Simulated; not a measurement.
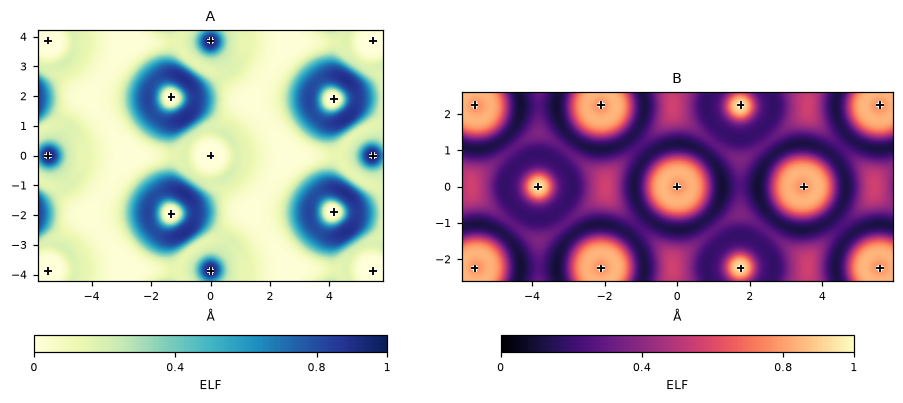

The ELF of 2 systems, each on a plane through atoms (crosses mark nuclei in the plane).

These are results of DFT PBE, scalar-relativistic, plane waves, PAW, not measurements.

System 1: Hf₂Cu, the (11̄0) plane of the conventional cell. Space group I4/mmm; computed without spin polarisation.

System 2: ZnCu₂SnS₄, the (11̄0) plane of the conventional cell. Space group I-4; computed without spin polarisation.

### Match each panel to its system.

Panel A is system 2, ZnCu₂SnS₄: the plane holds Zn, Cu and S. Cu–S (2.32 Å): the ELF peaks at about 0.90 in the valence shell of S, 0.8 Å from its nucleus, and is about 0.45 at the midpoint. Panel B is system 1, Hf₂Cu: the plane holds Hf and Cu. Hf–Cu (2.85 Å): the ELF is about 0.25 at the midpoint: no localised pair shows between them.

Run times: of two timed runs behind this (PBE cell relaxation; inputs of 3 to 8 atoms), the shorter needed 45 s of wall time and the longer 3.6 min, on 1 to 4 threads of Intel Xeon 6975P-C (Granite Rapids). The hosts were shared, and the program was a development build.
